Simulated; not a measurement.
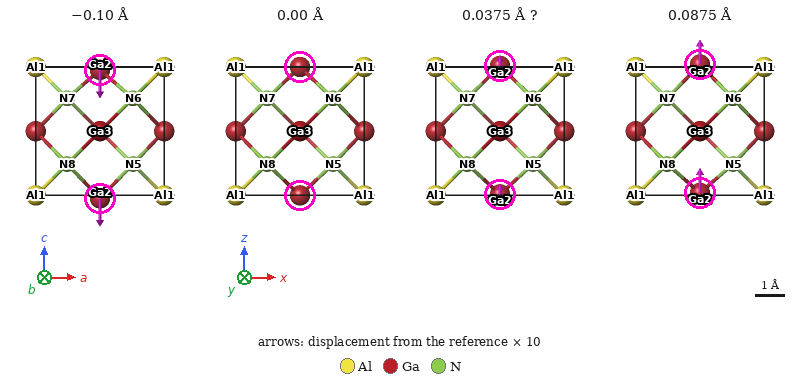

Crystalline AlGa₃N₄ (P-43m): a Ga atom (one in each cell of 8 atoms) is moved along Cartesian [0 0 1], all else fixed. A ball-and-stick model of the cell of the calculation, seen along the b axis. The ringed atoms are those of the scanned coordinate. Purple arrows: displacements from the reference.

Method: DFT r2SCAN, scalar-relativistic, plane waves, PAW. Settings: plane-wave cutoff 500 eV; k-point mesh 6 × 6 × 6; occupations gaussian; smearing width 0.05 eV; no spin polarisation. Energies (free energies at the smearing named) are counted from the cell as listed in its source, which wasn't relaxed.

| displacement (Å) | E − E(ref) (meV/cell) |
| --- | --- |
| −0.1000 | 88.5 |
| −0.0500 | 22.2 |
| 0.0000 | 0.0 |
| 0.0125 | 1.4 |
| 0.0250 | 5.6 |
| 0.0375 | ? |
| 0.0625 | 34.7 |
| 0.0750 | 49.9 |
| 0.0875 | 67.8 |

Question: Fill in the missing row.

Answer: A straight line between the two neighbours gives 15.3 meV/cell. A cubic through the four nearest rows (0.0125, 0.0250, 0.0625, 0.0750) gives, with Lagrange weights, (−0.3000)(1.4) + (1.0000)(5.6) + (0.5000)(34.7) + (−0.2000)(49.9) = 12.6 meV/cell. The calculation gives 12.5 meV/cell, so the cubic is 0.1 meV/cell too high and the straight line 2.8 meV/cell too high, as the curve bends upwards here.

The whole profile:

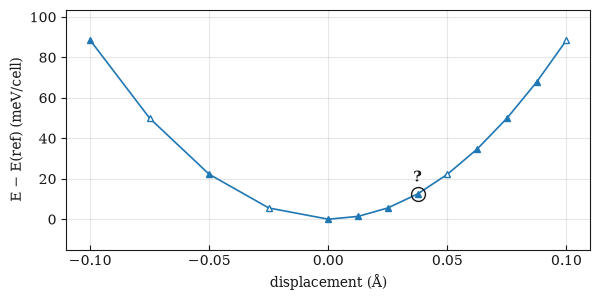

Timing: 9 of the runs behind this (r2SCAN single point; inputs of 8 atoms) took 7.9 to 27 s of wall time each (median 21 s), on 2 threads of Arm Neoverse V2. Launch command: `dft run input.yaml --threads 2 --pin off --max-ram 5120MiB --backend cpu --events-out ev --progress --plain --runs-dir out`. The hosts were shared with other jobs. The program was a development build.
